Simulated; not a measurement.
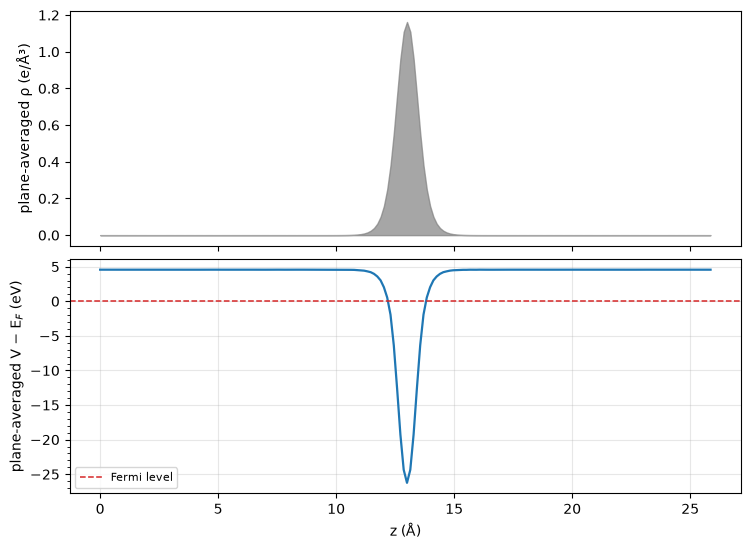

C (slab). Plane average of the electrostatic potential energy of an electron and of the valence charge density (pseudo) across the slab.

Changed on purpose from its base cell (biaxial strain +0.040, atoms relaxed).

These are results of an electronic-structure code, DFT PBE+D3(BJ), scalar-relativistic, plane waves, PAW, not measurements.

In a PAW calculation such maps are meaningful between the atoms, not at the nuclei.

```
CELL_PARAMETERS angstrom
2.56432 -0.00001 0.00000
1.28217 2.22077 0.00000
0.00000 0.00000 26.00154
ATOMIC_POSITIONS crystal
C 0.16562 0.16562 0.50000
C 0.49896 0.49896 0.50000
```

How far above the Fermi level of the calculation is the vacuum level?

4.6 eV.

How thick is the slab, and how wide the vacuum?

The outermost nuclei are 0.0 Å apart, in 1 atomic plane; the rest of the cell's height, 26.0 Å, is vacuum.

Cost: the PBE+D3(BJ) relaxation behind this (2 atoms in its input) took 7.7 s on one thread (processor not recorded). The command was `dft run input.yaml --threads 1 --pin off --max-ram 3072MiB --backend cpu --events-out ev --progress --plain --runs-dir out`. The program was a development build.
